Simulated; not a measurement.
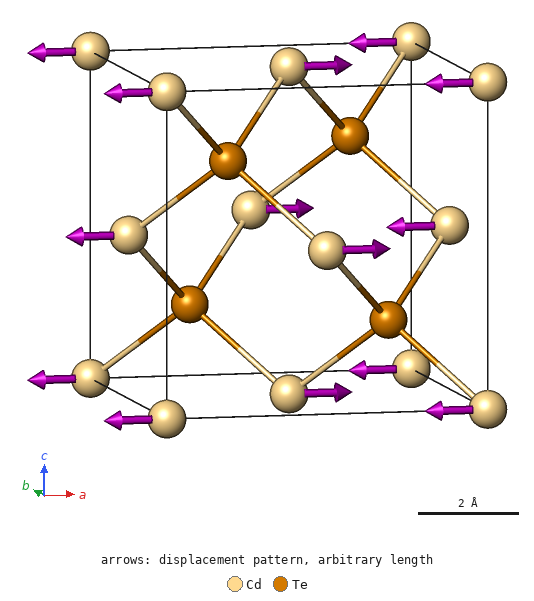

One vibrational mode of crystalline CdTe at the zone centre of a doubled cell. The purple arrows are the displacements of the atoms (eigenvector over the root of the mass), of arbitrary overall length and sign. The picture is a ball-and-stick view of the conventional cell (2 times the calculation's cell), seen slightly off an axis. Lengths and directions refer to the drawn axes.

All numbers below come from DFT PBE, scalar-relativistic, plane waves, PAW. Set-up: plane-wave cutoff 420 eV; k-point mesh 8 × 8 × 6; occupations gaussian; smearing width 0.05 eV; no spin polarisation.

Frequencies are those without the non-analytic (LO–TO) term.

What mode is this, and where does it lie in the spectrum?

This is a non-degenerate mode at 122 cm⁻¹, level 3 of 5, counted from below (the three translations aside). The Te atoms stay at rest; atoms of one kind move against one another, with no net shift of their sublattice. It changes sign from one half of the doubled cell to the other: it belongs to the zone boundary, q = (0, 1/2, 1/2) in the reciprocal vectors of the undoubled cell.

Time and hardware: the PBE phonon run behind this needed 2.1 min (wall time) on 2 threads of Arm Neoverse V2, with a peak memory of 1.1 GiB. Launch command: `dft run input.yaml --threads 2 --pin off --max-ram 5120MiB --backend cpu --events-out ev --progress --plain --runs-dir out`. The host was shared, so the time is rough. The program was a development build.
